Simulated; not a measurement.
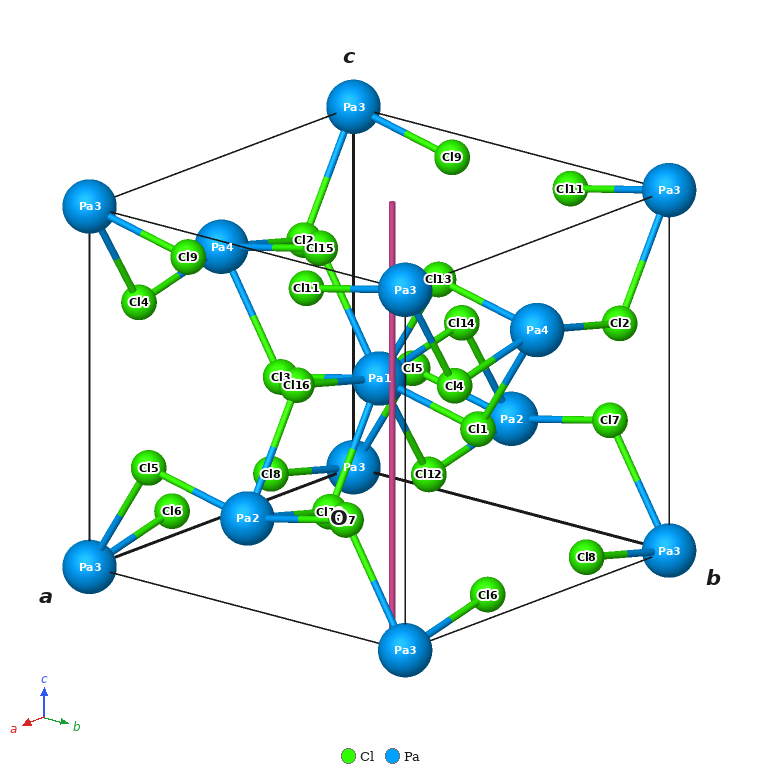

For PaCl4, the end point of a relaxation with DFT, PAW plane waves, pbe: the coloured rod is the axis of a symmetry operation of the crystal. Geometry calculated from the standardised cell; symmetry tolerance 0.002 Å.

a = 8.401 Å, b = 8.401 Å, c = 7.756 Å, α = 90.00°, β = 90.00°, γ = 90.00°.

```json
{"atom": "Cl1", "x": "0.5000", "y": "0.8126", "z": "0.4320"}
{"atom": "Cl2", "x": "0.1874", "y": "0.0000", "z": "0.6820"}
{"atom": "Cl3", "x": "0.5000", "y": "0.1874", "z": "0.4320"}
{"atom": "Cl4", "x": "0.8126", "y": "0.0000", "z": "0.6820"}
{"atom": "Cl5", "x": "0.0000", "y": "0.1874", "z": "0.3180"}
{"atom": "Cl6", "x": "0.6874", "y": "0.0000", "z": "0.0680"}
{"atom": "Cl7", "x": "0.0000", "y": "0.8126", "z": "0.3180"}
{"atom": "Cl8", "x": "0.3126", "y": "0.0000", "z": "0.0680"}
{"atom": "Pa1", "x": "0.5000", "y": "0.5000", "z": "0.5000"}
{"atom": "Pa2", "x": "0.0000", "y": "0.5000", "z": "0.2500"}
{"atom": "Cl9", "x": "0.0000", "y": "0.3126", "z": "0.9320"}
{"atom": "Cl10", "x": "0.6874", "y": "0.5000", "z": "0.1820"}
{"atom": "Cl11", "x": "0.0000", "y": "0.6874", "z": "0.9320"}
{"atom": "Cl12", "x": "0.3126", "y": "0.5000", "z": "0.1820"}
{"atom": "Cl13", "x": "0.5000", "y": "0.6874", "z": "0.8180"}
{"atom": "Cl14", "x": "0.1874", "y": "0.5000", "z": "0.5680"}
{"atom": "Cl15", "x": "0.5000", "y": "0.3126", "z": "0.8180"}
{"atom": "Cl16", "x": "0.8126", "y": "0.5000", "z": "0.5680"}
{"atom": "Pa3", "x": "0.0000", "y": "0.0000", "z": "0.0000"}
{"atom": "Pa4", "x": "0.5000", "y": "0.0000", "z": "0.7500"}
```

Take the operation x, y, z → y, −x+3/2, z+1/4.

Q: What kind of operation is it, and where does it lie?

A: It is a 4₃ screw rotation with translation (0, 0, 1/4), about the line along [0 0 1] through (3/4, 3/4, 1/2).

Q: Onto which atom does it carry each atom (up to whole multiples of a, b and c)?

A: Cl1 → Cl4, Cl2 → Cl9, Cl3 → Cl2, Cl4 → Cl11, Cl5 → Cl14, Cl6 → Cl7, Cl7 → Cl16, Cl8 → Cl5, Pa1 → Pa4, Pa2 → Pa1, Cl9 → Cl12, Cl10 → Cl1, Cl11 → Cl10, Cl12 → Cl3, Cl13 → Cl6, Cl14 → Cl15, Cl15 → Cl8, Cl16 → Cl13, Pa3 → Pa2, Pa4 → Pa3.

The run behind this (10 atoms in its input) took 97 s (wall time) on 2 threads (processor not recorded). Launch command: `dft run input.yaml --threads 2 --pin off --max-ram 2560MiB --backend cpu --events-out ev --progress --plain --runs-dir out`. The program was a development build.
